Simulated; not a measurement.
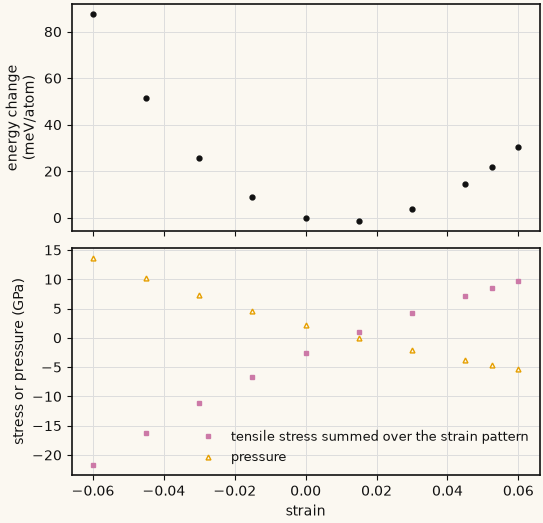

The figure shows the energy change, tensile stress summed over the strain pattern and pressure against strain for PtSe₂, space group P-3m1 (No. 164).

Starting cell:
```xyz
3
Lattice="3.7240 0.0000 0.0000 -1.8620 3.2251 0.0000 0.0000 0.0000 5.0620" Properties=species:S:1:pos:R:3 pbc="T T T"
Pt    0.0000    0.0000    0.0000
Se    0.0000    2.1501    1.2655
Se    1.8620    1.0750    3.7965
```

Method: homogeneous strain of a crystal along one Voigt pattern with engineering shear, fractional coordinates fixed, by plane-wave density functional theory with PAW datasets, free energies less that of the undisturbed cell, pressure positive in compression; scalar-relativistic. Level: PBEsol, no spin polarisation.

- wave cutoff: 420 eV
- k mesh: 12×12×10
- occupations: Gaussian
- smearing width: 0.15 eV
- k shift: (0, 0, 0) (mesh steps)
- start: as given
- strain pattern: (0, 1, 0, 0, 0, 0) (xx yy zz yz xz xy with engineering shear)

### Does the undistorted structure sit at the bottom of the curve?

No: the energy falls towards positive values, so the start isn't a stationary minimum along this path.

### Where is the energy change lowest, and are there other minima?

The lowest computed point is at strain 0.0150 (−1.48 meV/atom), in a single well.

### How does the tensile stress summed over the strain pattern vary with strain?

It rises from −21.7 GPa at strain −0.0600 to 9.8 GPa at 0.0600, and changes sign near 0.011.

### What does the pressure do across the range?

It falls from 13.6 GPa at strain −0.0600 to −5.4 GPa at 0.0600, and changes sign near 0.015.

Caveats: reference crystal is not relaxed.

Cost: 10 of the runs behind this (PBEsol single point; inputs of 3 atoms) took 6.3 to 33 s of wall time each (median 25 s), on one thread of Intel Xeon 6975P-C (Granite Rapids) or Intel Xeon at 2.7 GHz. Launch command: `dft run input.yaml --threads 1 --pin off --max-ram 2560MiB --backend cpu --events-out ev --progress --plain --runs-dir out`. The hosts were shared, and the program was a development build.
